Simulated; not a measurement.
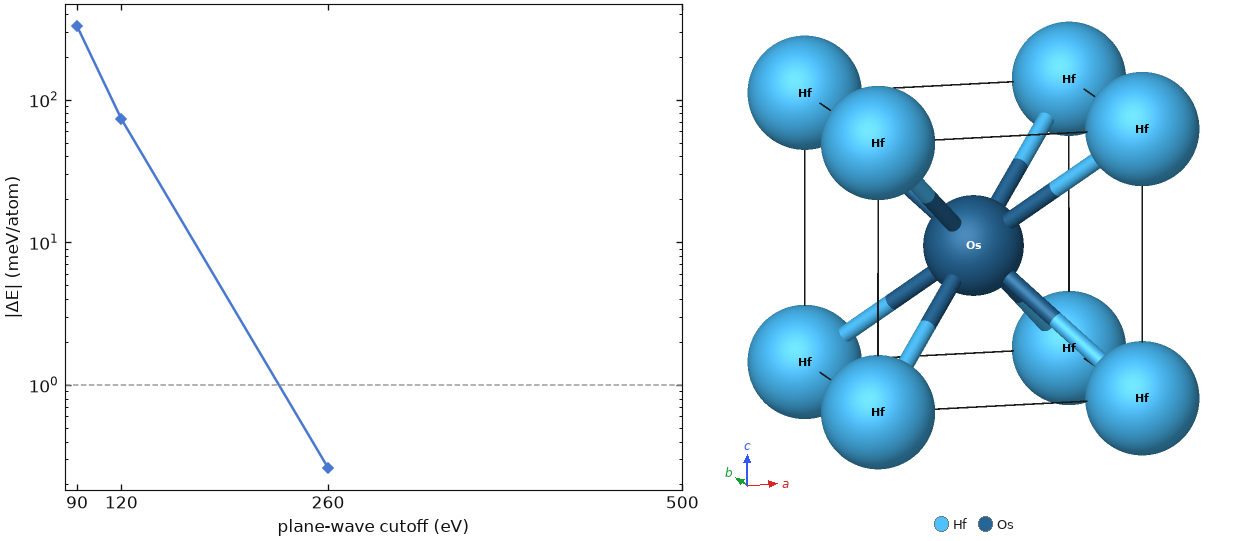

Beside the plot: the structure in its conventional cell.

Convergence test: the plane-wave cutoff (density cutoff scaled with it) is varied and all else is held.
- system: HfOs (Pm-3m, 2 atoms in the cell)
- method: unnamed code, DFT, PBE, all-electron LAPW, scalar-relativistic; 10×10×10 k-mesh, Fermi–Dirac smearing of 0.05 eV
ΔE is the free energy less its value at the largest setting, 500 eV.
Dashed lines or grey bands mark the tolerance: 1 meV/atom.

> From which setting is the free energy converged to 1 meV/atom?

The free energy is within 1 meV/atom of the largest setting's value from 260 eV on. It is off by 330 meV/atom at 90 eV and 73 meV/atom at 120 eV (always above it). The smaller bases give higher energies, which fall towards the limit as the basis grows.

Timing: 4 timed runs behind this (inputs of 2 atoms) needed 9.2 to 30 s of wall time each, on one thread of Intel Xeon 6975P-C (Granite Rapids). The hosts were shared with other jobs. The program was a development build.
